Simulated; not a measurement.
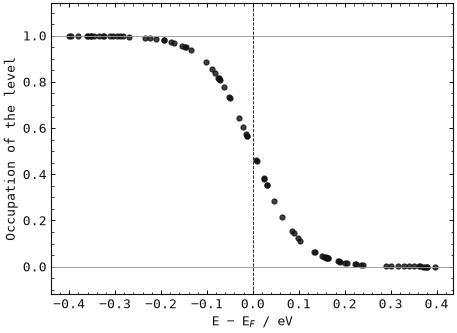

Occupations of the one-electron levels of the k mesh against their energy, from a run on Hf, space group Fm-3m (No. 225), 1 atom in the cell, with the program.

### Name the smearing function and its width.

Fermi-Dirac smearing with a width of 0.05 eV. The occupations stay between 0 and 1 and have long exponential tails; the slope at the Fermi level is 1/(4 × width).

The run behind this needed 3 s of wall time on one thread of Arm Neoverse V2. The host was shared, and the program was a development build.
